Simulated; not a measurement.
## Geometry relaxation, with input and output: HfO2

- system: HfO2 (P4₂/nmc, 12 atoms in the cell)
- method: DFT r2SCAN, scalar-relativistic, plane waves, PAW, no spin polarisation

The structure derives from a Materials Project entry. It belongs to a series of runs on one base structure; here: 0 of 4 Hf sites taken by Ti, cell and atoms relaxed.

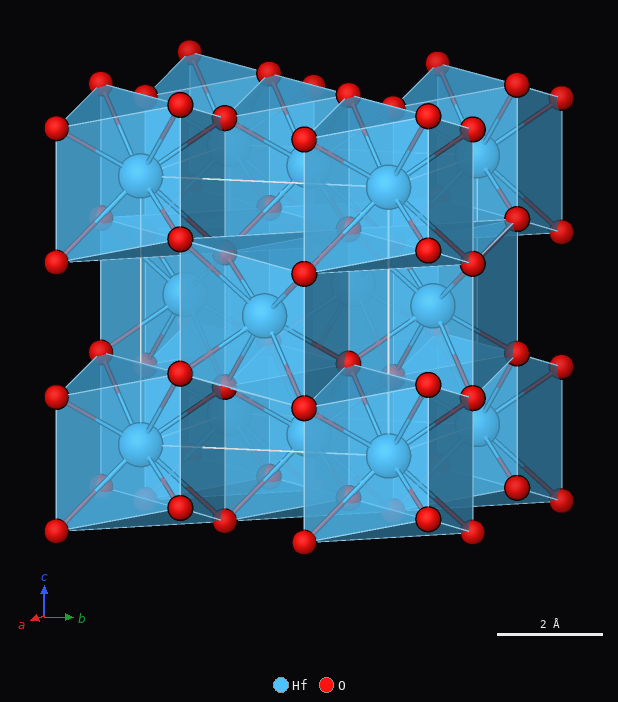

Fig. 1: The starting structure (polyhedral view of the cell of the calculation, seen slightly off an axis; polyhedra are completed across the faces of the cell). An atom can appear more than once, as a periodic image.

**Summary**

| quantity | value |
| --- | --- |
| outcome | converged |
| space group (tolerance 0.01 Å) | P4₂/nmc (137) |
| electrons treated | 152 |
| free energy | −67505.1606 eV |
| Fermi energy | 17.125 eV |
| gap on the k-point mesh | 5.26 eV |
| pressure | −0.01 GPa |
| final volume | 133.12 Å³ |
| largest force (length of the vector) at the end | under 0.001 eV/Å |
| final cell | a = 5.058 Å, b = 5.058 Å, c = 5.203 Å, α = 90.00°, β = 90.00°, γ = 90.00° |
| hardware | 2 threads of Intel Xeon (Sapphire Rapids), 16 GiB of memory available, shared host |
| wall time | 57 s (CPU time 1.8 min) |
| peak memory | 1 GiB |

**Remarks**

Spin–orbit coupling is left out, which matters for Hf.

**The input**
```yaml
crystal:
  lattice:
    - [3.5768243314, -3.5768243314, 0.0]
    - [3.5768243314, 3.5768243314, 0.0]
    - [0.0, 0.0, 5.2026739506]
  atoms:
    - { symbol: Hf, position: [0.0, 0.5, 0.5] }
    - { symbol: Hf, position: [0.5, 0.0, 0.5] }
    - { symbol: Hf, position: [0.0, 0.0, 0.0] }
    - { symbol: Hf, position: [0.5, 0.5, 0.0] }
    - { symbol: O, position: [0.75, 0.25, 0.696163535] }
    - { symbol: O, position: [0.25, 0.75, 0.696163535] }
    - { symbol: O, position: [0.75, 0.75, 0.803836465] }
    - { symbol: O, position: [0.25, 0.25, 0.803836465] }
    - { symbol: O, position: [0.25, 0.25, 0.303836465] }
    - { symbol: O, position: [0.75, 0.75, 0.303836465] }
    - { symbol: O, position: [0.25, 0.75, 0.196163535] }
    - { symbol: O, position: [0.75, 0.25, 0.196163535] }
basis:
  ecutwfc: 500
kpoints:
  mp_grid: { grid: [6, 6, 6] }
hamiltonian:
  xc: r2scan
scf:
  occupations: { method: gaussian, width: 0.02 }
output:
  forces: true
  stress: true
  eigenvalues: true
relax:
  adjacent_minimum: "off"
  f_tol: 0.015
  max_steps: 60
  cell: { stress_tol: 0.15 }
```

Run as:
```bash
dft run input.yaml --threads 2 --pin off --max-ram 5120MiB --backend cpu --events-out ev --progress --plain --runs-dir out
```

**The program's output**
```
Engine: dft, x86_64-unknown-linux-gnu
Pseudopotentials: kind: paw
Pseudopotential: Hf, paw, valence charge 26, recommended cutoff 500 eV (meta_gga), Hf.paw
Pseudopotential: O, paw, valence charge 6, recommended cutoff 500 eV (meta_gga), O.paw
Functional definition: r2SCAN
  parameter k0 = 0.174
  parameter k1 = 0.065
  parameter a1 = 4.9479
  exchange = r2scan_x(k0 = k0, k1 = k1, a1 = a1)
  correlation = r2scan_c
Crystal: 12 atoms, lattice volume = 133.123 Å³
Basis set: ecut = 500 eV, 3367 PW (Γ), exchange–correlation on 160×160×160 points (64 copies of the dense FFT grid, shifted against one another)
Bands: 92, of which v1, the nominal top of the filled ones, is band 76 counted from 1 (75 counted from 0)
Symmetry: 32 space group operations
Space group: P42/nmc (ITA 137), of the structure as read, at distance tolerance 5.1e-5 Å
k-points: 40 of 216
Non-local potential: Hf, projectors of the file, l = 0: 3, l = 1: 2, l = 2: 2, l = 3: 3
Non-local potential: O, projectors of the file, l = 0: 2, l = 1: 2, l = 2: 1
PAW form: soft (Blöchl's): semilocal exchange-correlation on the pseudo side does not see the compensation charge
PAW frozen core: Hf, regenerated for the run's functional (the file was generated under x = pbe(κ = 0.804, μ = 0.2195149727645171), c = pbe(β = 0.06672455060314922))
PAW frozen core: O, regenerated for the run's functional (the file was generated under x = pbe(κ = 0.804, μ = 0.2195149727645171), c = pbe(β = 0.06672455060314922))
PAW one-centre angular grid: Hf, 974 points (default); XC on 160 Gauss nodes
PAW one-centre angular grid: O, 302 points (default); XC on 160 Gauss nodes
Initial density: superposition of atomic densities (neutral atoms: chi_scale 0, normalization atom), corrected by the library's trained network
Initial wavefunctions: pseudopotential atomic-orbital guess
Functional: x = r2scan, c = r2scan; τ floored in thin density (d = 2e-4 eV/Å³)
SCF iter   1: F=—  HF=-67504.939308 eV  |F-HF|=—  |Δ(HF+E_count)|=         —  Δρ=1.07e-2  dr2=1.23e-1  dr2_τ=8.57e-1  ethr=1.77e-3  ⟨swp⟩=6.0  Hψ=11422  notcnv=0  defer=36
preconditioner: auto → Resta (q_TF=auto, 2.789 Å⁻¹)  ε∞=5.0  [insulator: Δε(μ)=5.405 eV  Ē_g=19.311 eV  σ=0.020 eV  W_gap=1.00  n_scr=56 (ndim 8)  ℏωp=38.6 eV  f_vac=0.060  D(μ)=0.00/eV (n_scr^D=0)  ε∞_Penn≈5.0]
SCF iter   2: F=—  HF=-67505.162162 eV  |F-HF|=—  |Δ(HF+E_count)|=   2.23e-1  Δρ=5.71e-3  dr2=3.27e-2  dr2_τ=4.86e-3  ethr=8.10e-5  ⟨swp⟩=2.0  Hψ=7607  notcnv=0  defer=319
SCF iter   3: F=—  HF=-67505.160074 eV  |F-HF|=—  |Δ(HF+E_count)|=   2.09e-3  Δρ=3.45e-3  dr2=6.42e-3  dr2_τ=1.56e-3  ethr=2.15e-5  ⟨swp⟩=2.0  Hψ=5762  notcnv=0  defer=319
SCF iter   4: F=—  HF=-67505.160530 eV  |F-HF|=—  |Δ(HF+E_count)|=   4.56e-4  Δρ=9.44e-4  dr2=7.21e-4  dr2_τ=1.32e-4  ethr=4.23e-6  ⟨swp⟩=2.0  Hψ=4481  notcnv=0  defer=319
SCF iter   5: F=—  HF=-67505.160600 eV  |F-HF|=—  |Δ(HF+E_count)|=   7.04e-5  Δρ=1.66e-4  dr2=1.77e-5  dr2_τ=3.65e-6  ethr=4.75e-7  ⟨swp⟩=2.0  Hψ=6165  notcnv=0  defer=319
SCF iter   6: F=—  HF=-67505.160608 eV  |F-HF|=—  |Δ(HF+E_count)|=   7.54e-6  Δρ=1.99e-5  dr2=4.61e-7  dr2_τ=1.19e-7  ethr=1.17e-8  ⟨swp⟩=2.0  Hψ=6353  notcnv=0  defer=319
SCF iter   7: F=-67505.160608 eV  HF=-67505.160608 eV  |F-HF|=1.10e-8  |Δ(HF+E_count)|=   9.53e-8  Δρ=6.78e-6  dr2=6.41e-8  dr2_τ=7.44e-9  ethr=6.58e-11  ⟨swp⟩=9.8  Hψ=16481  notcnv=0
SCF 1 converged in 7 iterations: F = -67505.160608 eV  dr2 = 6.41e-8
  greatest PAW one-centre occupation: 0.999 electrons in one spin orbital (limit 2), on the Hf atom at site 3 (counted from 0), in its partial waves of l = 3
relax step   1: F+E_penalty+E_count = -67505.16060767 eV  Δ(F+E_penalty+E_count) = +0.000e0 eV  max|allowed force component| = 6.438e-5 eV/Å  Δτ_max = 0.0000 Å  P = -0.011 GPa  Ω = 133.123 Å³  (7 SCF iters, dr2 threshold 1.00e-7 eV, accepted)
Initial density: handed on by an earlier stage of this run
Initial wavefunctions: pseudopotential atomic-orbital guess (no wavefunctions were taken with the density)
iter 1 solved again at ethr=3.20e-8 eV; its pass at ethr=3.10e-3 eV (dr2=4.87e-5 eV) is discarded
SCF iter   1: F=—  HF=-67505.160611 eV  |F-HF|=—  |Δ(HF+E_count)|=         —  Δρ=6.85e-6  dr2=6.49e-8  dr2_τ=7.43e-9  ethr=3.20e-8  ⟨swp⟩=4.0  Hψ=22855  notcnv=0
preconditioner: auto → Resta (q_TF=auto, 2.789 Å⁻¹)  ε∞=5.1  [insulator: Δε(μ)=5.265 eV  Ē_g=19.131 eV  σ=0.020 eV  W_gap=1.00  n_scr=56 (ndim 8)  ℏωp=38.6 eV  f_vac=0.064  D(μ)=0.00/eV (n_scr^D=0)  ε∞_Penn≈5.1]
SCF iter   2: F=—  HF=-67505.160608 eV  |F-HF|=—  |Δ(HF+E_count)|=   3.33e-6  Δρ=4.84e-6  dr2=3.28e-8  dr2_τ=1.16e-9  ethr=4.27e-11  ⟨swp⟩=2.1  Hψ=6449  notcnv=0
SCF iter   3: F=—  HF=-67505.160608 eV  |F-HF|=—  |Δ(HF+E_count)|=   1.04e-8  Δρ=1.91e-6  dr2=5.90e-9  dr2_τ=7.40e-10  ethr=2.16e-11  ⟨swp⟩=2.2  Hψ=5752  notcnv=0
SCF iter   4: F=-67505.160608 eV  HF=-67505.160608 eV  |F-HF|=5.82e-11  |Δ(HF+E_count)|=   2.04e-9  Δρ=4.97e-7  dr2=3.17e-10  dr2_τ=1.38e-11  ethr=1.00e-12  ⟨swp⟩=3.1  Hψ=15676  notcnv=0
SCF 2 converged in 4 iterations: F = -67505.160608 eV  dr2 = 3.17e-10
relax step   2: F+E_penalty+E_count = -67505.16060767 eV  Δ(F+E_penalty+E_count) = -6.024e-9 eV  max|allowed force component| = 6.996e-5 eV/Å  Δτ_max = 0.0000 Å  P = -0.010 GPa  Ω = 133.123 Å³  stress off target by 1.05e-2 GPa  SCF on the basis re-selected at this cell (its energy is not comparable with the rows above)  (4 SCF iters)
```

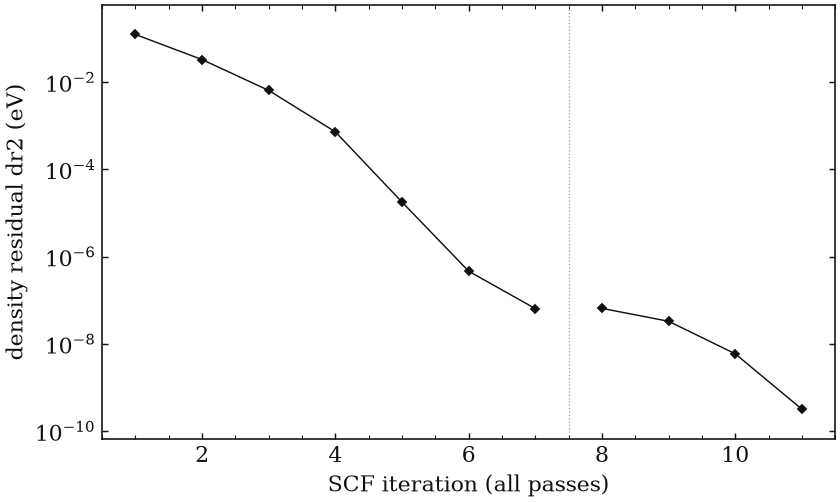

Fig. 2: Convergence of the self-consistent field: density residual dr2 against the SCF iteration. The dotted lines part the SCF passes of the relaxation: geometry steps, rejected trials and re-solves on a re-selected basis. The passes take 7 and 4 iterations.

```
basis re-selected at this cell: Δ(F+E_penalty+E_count) = -6.024e-9 eV, ΔP = +0.001 GPa vs the last step (what re-selecting the basis moved, of the pressure what is left beyond the Pulay correction that the steps carried, after the strain that the cell walked since its last selection, with what the two solves' SCF thresholds leave and, on support functions, any second-order correction that the steps lacked; it is no measure of the basis error at this ecutwfc). This SCF's stress stands 1.05e-2 GPa from its target on what of the cell is left free (relax.cell.stress_tol is 1.50e-1 GPa) and its largest allowed force component is 7.00e-5 eV/Å (relax.f_tol is 1.50e-2 eV/Å): within both
SCF converged after 4 iterations
Free energy (F): -67505.160608 eV
Harris-Foulkes:  -67505.160608 eV  (|F-HF|=5.82e-11)
Internal energy: -67505.160608 eV  (E = F + TS)
E sigma→0 (E₀):  -67505.160608 eV
Fermi energy:    17.124839 eV
--- Per-component energies (eV) ---
  E_band       = 32.402153
  E_kinetic    = 3100.493534
  E_local      = -23370.205289  (includes V_loc(G=0)·N_el)
  E_nonlocal   = -4609.326207
  E_hartree    = 10711.645256
  E_xc         = -1724.302614
  E_vxc        = -2021.687609  (∫ρ·V_xc dr)
  E_paw        = -29086.297558  (= ΣΔE_a)
  E_vpaw       = 5399.176945  (= ΣTr[D̂ρ^β])
  E_aug_tail   = 0.008107  (compensation charges beyond the density's cutoff)
  E_vtau       = 110.653997  (kinetic-family band-sum trace: ∫τ·v_τ [+ j·A + Jᵃ·Aᵃ] dr)
  E_ewald      = -22528.206397
  E_core_change = 1.030560  (= ΣΔE_core)
  E_smearing   = -0.000000  (= −TS)
  E_closure    = -0.000000  (closes the sum)
  Σ components = -67505.160608   (vs F -67505.160608, Δ=0.00e0)
--- Forces (eV/Å), atoms counted from 1 ---
  atom   1  Hf    -0.00000000    -0.00000000     0.00000000
  atom   2  Hf     0.00000000    -0.00000000    -0.00000000
  atom   3  Hf    -0.00000000     0.00000000     0.00000000
  atom   4  Hf    -0.00000000    -0.00000000     0.00000000
  atom   5  O     -0.00000000     0.00000000    -0.00006996
  atom   6  O     -0.00000000     0.00000000    -0.00006996
  atom   7  O      0.00000000     0.00000000     0.00006996
  atom   8  O      0.00000000     0.00000000     0.00006996
  atom   9  O     -0.00000000     0.00000000     0.00006996
  atom  10  O     -0.00000000     0.00000000     0.00006996
  atom  11  O      0.00000000    -0.00000000    -0.00006996
  atom  12  O      0.00000000    -0.00000000    -0.00006996
  max |Σ_I F_I| component: 1.52e-18 eV/Å
--- Stress (GPa, compression-positive) ---
       -0.009801       0.000000       0.000000
       -0.000000      -0.009801       0.000000
        0.000000       0.000000      -0.010549
  P = ⅓ Tr σ = -0.0101 GPa (-0.101 kbar)
--- Band table (eV; the first three rows and the last of 40) ---
  k-point 0: bands = ["-47.3021", "-47.2859", "-47.2830", "-47.2830", "-15.6878", "-15.6878", "-15.6810", "-15.3818", "-15.3818", "-15.3480", "-15.3480", "-15.2937", "-15.2937", "-15.2542", "-15.1888", "-15.1888", "-4.4979", "-2.9443", "-2.7648", "-2.7648", "-2.6298", "-2.4129", "-2.4129", "-2.1484", "4.3229", "4.3229", "4.3388", "4.3388", "4.3401", "4.3401", "4.3433", "4.3516", "4.3516", "4.3535", "4.3535", "4.3625", "4.3625", "4.3648", "4.3648", "4.3664", "4.3731", "4.3818", "4.3818", "4.3818", "4.3818", "4.3970", "4.3993", "4.3993", "4.4034", "4.4277", "4.4277", "4.5473", "8.8315", "8.8315", "9.2104", "9.7298", "9.9355", "9.9355", "11.5387", "11.5387", "11.6482", "11.6482", "11.8238", "11.8238", "13.1556", "13.1556", "13.4331", "13.4331", "13.7269", "13.7269", "13.8191", "13.9870", "13.9870", "14.3531", "14.4223", "14.4223", "19.7573", "19.7812", "20.7946", "20.7946", "21.0005", "21.1325", "21.1325", "21.1784", "21.6179", "22.2590", "22.2590", "22.6110", "22.6633", "22.6633", "24.0780", "24.0780"]
  k-point 1: bands = ["-47.3010", "-47.2870", "-47.2830", "-47.2830", "-15.6680", "-15.6680", "-15.6547", "-15.4030", "-15.4030", "-15.3483", "-15.3483", "-15.2867", "-15.2867", "-15.2854", "-15.1958", "-15.1958", "-4.3873", "-2.8928", "-2.7832", "-2.7399", "-2.7399", "-2.4353", "-2.4353", "-2.1949", "4.3222", "4.3222", "4.3397", "4.3397", "4.3408", "4.3408", "4.3430", "4.3528", "4.3528", "4.3536", "4.3536", "4.3603", "4.3603", "4.3635", "4.3635", "4.3747", "4.3763", "4.3808", "4.3808", "4.3865", "4.3865", "4.3942", "4.3954", "4.3980", "4.3980", "4.4252", "4.4252", "4.5297", "8.9797", "8.9797", "9.4579", "9.9970", "10.0069", "10.0069", "11.3214", "11.3214", "11.5668", "11.5668", "11.7666", "11.7666", "13.2549", "13.2549", "13.3642", "13.3642", "13.3899", "13.5609", "13.5609", "13.9379", "14.1825", "14.1825", "14.4398", "14.4398", "19.8603", "19.9051", "20.8409", "20.8409", "20.9985", "21.0657", "21.1729", "21.1729", "21.9631", "22.2694", "22.2694", "22.6132", "22.6132", "23.0345", "24.1195", "24.1195"]
  k-point 2: bands = ["-47.2980", "-47.2899", "-47.2830", "-47.2830", "-15.6134", "-15.6134", "-15.5813", "-15.4605", "-15.4605", "-15.3683", "-15.3490", "-15.3490", "-15.2677", "-15.2677", "-15.2151", "-15.2151", "-4.0788", "-3.1648", "-2.7490", "-2.6730", "-2.6730", "-2.4972", "-2.4972", "-2.3395", "4.3209", "4.3209", "4.3421", "4.3421", "4.3422", "4.3422", "4.3464", "4.3539", "4.3539", "4.3547", "4.3547", "4.3570", "4.3570", "4.3609", "4.3609", "4.3747", "4.3789", "4.3789", "4.3790", "4.3910", "4.3951", "4.3951", "4.3966", "4.3966", "4.4020", "4.4181", "4.4181", "4.4875", "9.4027", "9.4027", "10.1573", "10.2123", "10.2123", "10.7334", "10.7458", "10.7458", "11.0970", "11.0970", "12.1024", "12.1024", "12.3664", "12.9483", "13.0915", "13.0915", "13.1317", "13.1317", "13.6751", "13.6751", "14.3960", "14.3960", "14.4749", "14.4749", "20.0847", "20.2888", "20.7756", "20.9196", "20.9196", "20.9666", "21.2671", "21.2671", "22.3076", "22.3076", "22.4993", "22.4993", "22.7409", "23.9831", "24.2645", "24.2645"]
  k-point 39: bands = ["-47.2885", "-47.2885", "-47.2885", "-47.2885", "-15.6597", "-15.6597", "-15.6597", "-15.6597", "-15.2999", "-15.2999", "-15.2999", "-15.2999", "-15.2283", "-15.2283", "-15.2283", "-15.2283", "-3.3428", "-3.3428", "-3.3428", "-3.3428", "-2.3714", "-2.3714", "-2.3714", "-2.3714", "4.3320", "4.3320", "4.3320", "4.3320", "4.3432", "4.3432", "4.3432", "4.3432", "4.3588", "4.3588", "4.3588", "4.3588", "4.3722", "4.3722", "4.3722", "4.3722", "4.3840", "4.3840", "4.3840", "4.3840", "4.4024", "4.4024", "4.4024", "4.4024", "4.4111", "4.4111", "4.4111", "4.4111", "10.5589", "10.5589", "10.5589", "10.5589", "10.9228", "10.9228", "10.9228", "10.9228", "11.7033", "11.7033", "11.7033", "11.7033", "12.5954", "12.5954", "12.5954", "12.5954", "13.0876", "13.0876", "13.0876", "13.0876", "13.5513", "13.5513", "13.5513", "13.5513", "20.2629", "20.2629", "20.2629", "20.2629", "20.6552", "20.6552", "20.6552", "20.6552", "22.4834", "22.4834", "22.4834", "22.4834", "24.8948", "24.8948", "24.8948", "24.8948"]
--- Relaxed structure (1 steps of the walk, 1 accepted, 1 SCFs on fresh bases) ---
  F+E_penalty+E_count = -67505.16060767 eV   max|allowed force component| = 6.996e-5 eV/Å   (the final SCF, on the basis selected at the relaxed cell)
  cell:  # Å, volume = 133.1226 Å³
    - [3.5768243314, -3.5768243314, 0.0]
    - [3.5768243314, 3.5768243314, 0.0]
    - [0.0, 0.0, 5.2026739506]
  atoms:
    - { symbol: Hf, position: [0.0, 0.49999999999999994, 0.49999999999999983] }
    - { symbol: Hf, position: [0.49999999999999994, 0.0, 0.49999999999999983] }
    - { symbol: Hf, position: [0.0, 0.0, 0.0] }
    - { symbol: Hf, position: [0.49999999999999994, 0.49999999999999994, 0.0] }
    - { symbol: O, position: [0.7499999999999999, 0.25, 0.6961635349999998] }
    - { symbol: O, position: [0.25, 0.7499999999999999, 0.6961635349999998] }
    - { symbol: O, position: [0.7499999999999999, 0.7499999999999999, 0.8038364649999996] }
    - { symbol: O, position: [0.24999999999999997, 0.24999999999999997, 0.8038364649999996] }
    - { symbol: O, position: [0.24999999999999997, 0.24999999999999997, 0.30383646499999994] }
    - { symbol: O, position: [0.7499999999999999, 0.7499999999999999, 0.30383646499999994] }
    - { symbol: O, position: [0.25, 0.7499999999999999, 0.19616353499999992] }
    - { symbol: O, position: [0.7499999999999999, 0.25, 0.19616353499999992] }
```

**Trajectory as extended XYZ (Å, eV, eV/Å), 2 frames, from step=1 to step=2**
```
12
Lattice="3.5768 -3.5768 0.0000 3.5768 3.5768 0.0000 0.0000 0.0000 5.2027" Properties=species:S:1:pos:R:3:forces:R:3 step=1 energy=-67505.16061 pressure_GPa=-0.01
Hf    1.7884    1.7884    2.6013    0.0000   0.0000   0.0000
Hf    1.7884   -1.7884    2.6013    0.0000   0.0000   0.0000
Hf    0.0000    0.0000    0.0000    0.0000   0.0000   0.0000
Hf    3.5768    0.0000    0.0000    0.0000   0.0000   0.0000
O     3.5768   -1.7884    3.6219    0.0000   0.0000  -0.0001
O     3.5768    1.7884    3.6219    0.0000   0.0000  -0.0001
O     5.3652    0.0000    4.1821    0.0000   0.0000   0.0001
O     1.7884    0.0000    4.1821    0.0000   0.0000   0.0001
O     1.7884    0.0000    1.5808    0.0000   0.0000   0.0001
O     5.3652    0.0000    1.5808    0.0000   0.0000   0.0001
O     3.5768    1.7884    1.0206    0.0000   0.0000  -0.0001
O     3.5768   -1.7884    1.0206    0.0000   0.0000  -0.0001
12
Lattice="3.5768 -3.5768 0.0000 3.5768 3.5768 0.0000 0.0000 0.0000 5.2027" Properties=species:S:1:pos:R:3:forces:R:3 step=2 energy=-67505.16061 pressure_GPa=-0.01
Hf    1.7884    1.7884    2.6013    0.0000   0.0000   0.0000
Hf    1.7884   -1.7884    2.6013    0.0000   0.0000   0.0000
Hf    0.0000    0.0000    0.0000    0.0000   0.0000   0.0000
Hf    3.5768    0.0000    0.0000    0.0000   0.0000   0.0000
O     3.5768   -1.7884    3.6219    0.0000   0.0000  -0.0001
O     3.5768    1.7884    3.6219    0.0000   0.0000  -0.0001
O     5.3652    0.0000    4.1821    0.0000   0.0000   0.0001
O     1.7884    0.0000    4.1821    0.0000   0.0000   0.0001
O     1.7884    0.0000    1.5808    0.0000   0.0000   0.0001
O     5.3652    0.0000    1.5808    0.0000   0.0000   0.0001
O     3.5768    1.7884    1.0206    0.0000   0.0000  -0.0001
O     3.5768   -1.7884    1.0206    0.0000   0.0000  -0.0001
```

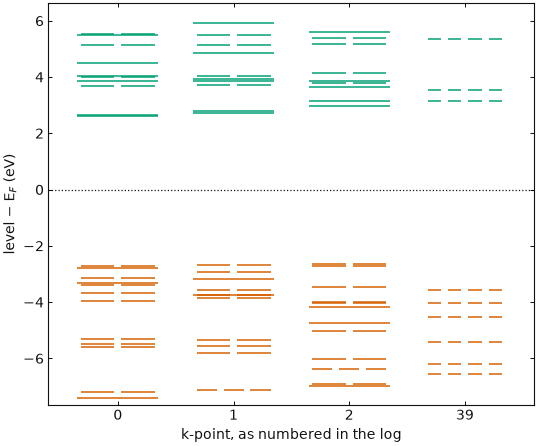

Fig. 3: Kohn–Sham levels near the Fermi level (dotted) at the few k-points that the log prints; levels within 0.02 eV of each other stand side by side. Among these points the highest filled and lowest empty levels are 5.28 eV apart; the gap on the full mesh, 5.26 eV, has an edge at a point that isn't printed.
